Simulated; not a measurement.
Cell and atoms:

```
Ga Sb
1.0
     6.35177    0.02754    0.04779
     0.02754    6.50175    0.11083
     0.04779    0.11083    6.15564
Ga Sb
4 4
Cartesian
  4.7155 5.0067 4.8219
  1.7640 4.9250 1.4386
  4.8025 1.7067 1.6393
  1.5721 1.6418 4.7287
  3.2574 3.2473 3.2556
  0.0786 3.1794 0.3461
  3.3572 6.3831 0.1647
  6.3629 6.4696 3.2727
```

Q: Describe what this structure looks like.

A: This is GaSb. Space group: P1, with no symmetry beyond the lattice. It is a distorted form of a face-centred cubic structure, space group F-43m (No. 216) within 0.60 Å: zinc blende (sphalerite type). One cell contains 4 Ga, 4 Sb, 8 atoms in all. Each Ga atom is coordinated by four Sb in a distorted tetrahedral arrangement at 2.48 to 2.99 Å. Each Sb atom is coordinated by four Ga in a distorted tetrahedral arrangement at 2.48 to 2.99 Å. The bonds build a three-dimensional framework.

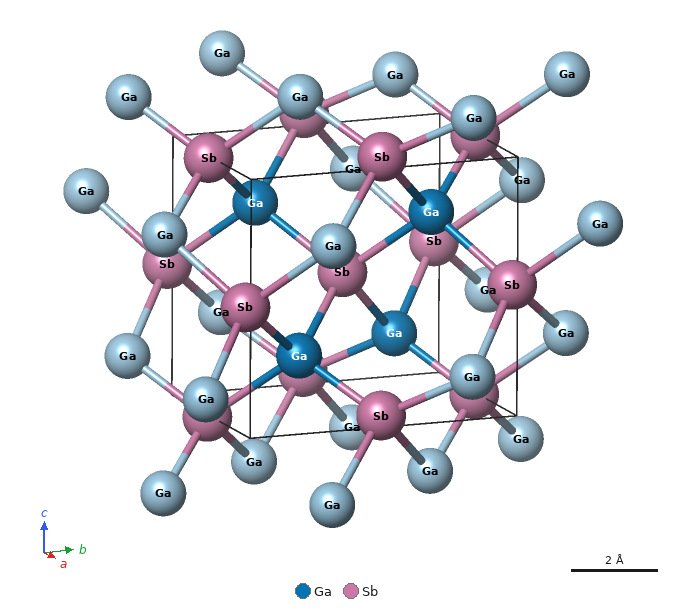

The figure gives a ball-and-stick picture of the atoms, viewed slightly off an axis. One unit cell is framed, with atoms on its boundary repeated. The bonded neighbours beyond the faces are included, in fainter colours. Colours: gallium blue, antimony pink.

The starting point was a structure as deposited in the Crystallography Open Database. The cell was then strained or its atoms displaced on purpose. A calculation with the program used it as input.

At this level of theory the cell isn't at rest (stretched, at -4 GPa and force components up to 1.9 eV/Å), so its distances can differ from those at equilibrium, the more so the softer the solid.

Timing: the LDA single point behind this (8 atoms in its input) took 65 s (wall time) on one thread of Intel Xeon at 2.5 GHz (Skylake/Cascade Lake), with a peak memory of 0.61 GiB. Launch command: `dft run input.yaml --threads 1 --pin off --max-ram 2560MiB --backend cpu --events-out ev --progress --plain --runs-dir out`. The host was shared with other jobs. The program was a development build.
